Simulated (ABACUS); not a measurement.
## Energy of ErB₂ along an even scaling of the cell

System: ErB₂ (3 atoms in the cell).
Method: Kohn-Sham DFT of a periodic cell, PBE, PseudoDojo NC SR 0.4.1 PBE standard, lanthanides 3+ (f in core), spin-polarised (ABACUS 3.10.1).

The 7 runs differ only in the geometry, by an even scaling of the cell at fixed fractional positions. The structure derives from an entry of the Crystallography Open Database.

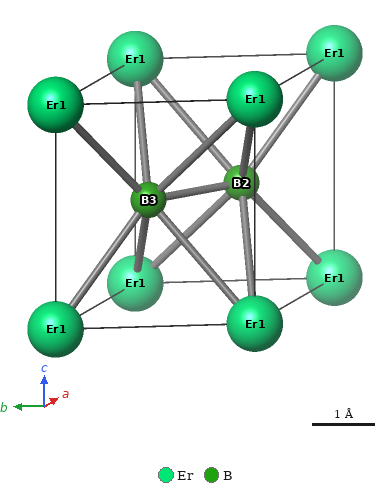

Figure 1. The structure of run 4 (ball-and-stick view of the cell of the calculation, seen at an oblique angle; atoms are numbered from 1 in the order of the input).

### Input file of run 4
```
INPUT_PARAMETERS
suffix              ErB2
calculation         scf
basis_type          pw
pseudo_dir          ./
symmetry            1
dft_functional      pbe
ecutwfc             76
pseudo_rcut         10
nspin               2
nbands              13
ks_solver           dav
smearing_method     fd
smearing_sigma      0.00367493
scf_thr             1e-08
scf_nmax            100
mixing_type         broyden
mixing_beta         0.4
cal_force           1
cal_stress          1
kpar                4
```

### File STRU of run 4
```
ATOMIC_SPECIES
Er 167.2590 Er.upf
B 10.8100 B.upf

LATTICE_CONSTANT
1.8897261246

LATTICE_VECTORS
3.2800000000 0.0000000000 0.0000000000
-1.6400000000 2.8405633244 0.0000000000
0.0000000000 0.0000000000 3.7900000000

ATOMIC_POSITIONS
Direct

Er
0.0
1
0.0000000000 0.0000000000 0.0000000000 1 1 1 mag 0

B
0.0
2
0.6666666667 0.3333333333 0.5000000000 1 1 1 mag 0
0.3333333333 0.6666666667 0.5000000000 1 1 1 mag 0
```

### File KPT of run 4
```
K_POINTS
0
Gamma
9 9 7 0 0 0
```

Command:
```bash
OMP_NUM_THREADS=1 mpirun -np 4 abacus > log
```

Run 5 differs from it as follows:
```diff
-3.2800000000 0.0000000000 0.0000000000
--1.6400000000 2.8405633244 0.0000000000
-0.0000000000 0.0000000000 3.7900000000
+3.3017224874 0.0000000000 0.0000000000
+-1.6508612437 2.8593755503 0.0000000000
+0.0000000000 0.0000000000 3.8151000692
```

### Results, with one run withheld

```tsv
run	volume per atom (Å³)	free energy per atom, from the lowest run given (meV)	pressure (GPa)
1	11.064	17.67	10.08
2	11.300	5.99	5.82
3	11.535	0.29	1.95
4	11.771	0.00	−1.56
5	12.006	?	?
6	12.241	13.69	−7.61
7	12.477	26.79	−10.23
```

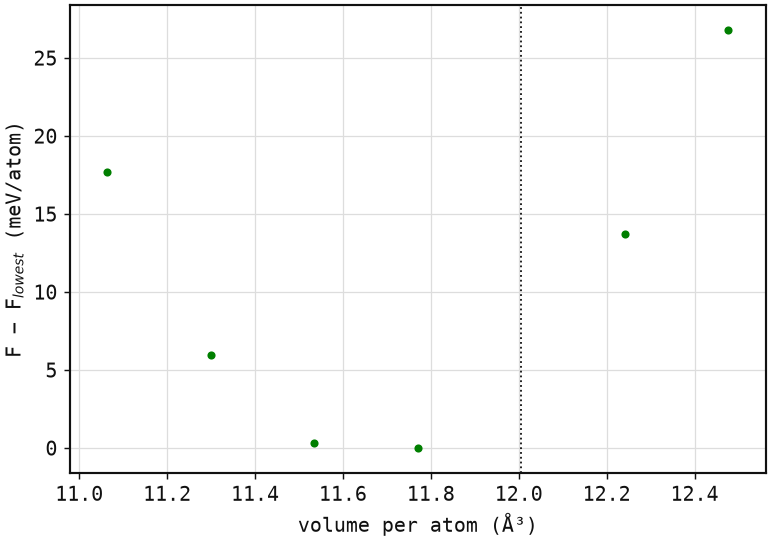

Figure 2. Free energy per atom of the runs given; the dotted line marks run 5.

Estimate the energy of run 5 from the others.

A cubic polynomial in V^(−2/3) (the Birch–Murnaghan form), fitted to the 6 runs given, misses them by at most 0.01 meV per atom. With x = V^(−2/3) − 0.19388 Å⁻², it reads F = −0.3892 − 406.59 x + 3.7432e+05 x² − 1.0131e+05 x³ (meV per atom). At run 5 it gives 4.63 meV per atom, and the run itself gives 4.62. The slope of the fit gives a pressure −dF/dV of −4.71 GPa there, and the run prints −4.73 GPa. The fit has its minimum at 11.665 Å³ per atom, where V d²F/dV² gives 173 GPa. Cell shape and fractional positions are held, so this is the stiffness under even scaling; the relaxed bulk modulus wasn't computed.

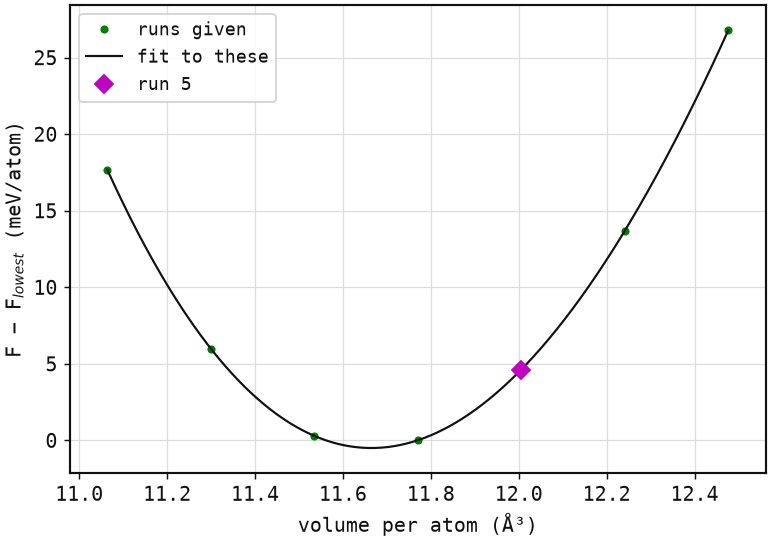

Figure 3. The fit and the withheld run.

### Some lines of the output (run 5)
```
[...]
 E_Fermi        0.9012177527         12.2616965750
 E_Fermi        0.8895526698         12.1029849798
 E_Fermi        0.8877280088         12.0781591935
 E_Fermi        0.8876741929         12.0774269906
 E_Fermi        0.8887640628         12.0922554321
 E_Fermi        0.8889745375         12.0951190875
 E_Fermi        0.8888792796         12.0938230361
 E_Fermi        0.8888582810         12.0935373364
 E_KS(sigma->0) -102.1897690636      -1390.3631365692
 E_Fermi        0.8888676670         12.0936650391
 final etot is -1390.3675621 eV
 EFERMI = 12.093665039 eV
 TOTAL-PRESSURE: -47.327869 KBAR
 !FINAL_ETOT_IS -1390.3675620817746221 eV
```

Notes: Points of doubt noted for this run: f electrons in core.

Time and hardware: 7 timed runs behind this (PBE equation of state; inputs of 3 atoms) needed 16 to 22 s of wall time each (median 17 s), on 4 MPI ranks of Intel Xeon at 2.8 GHz (Skylake/Cascade Lake). The hosts were shared, so the times are rough.
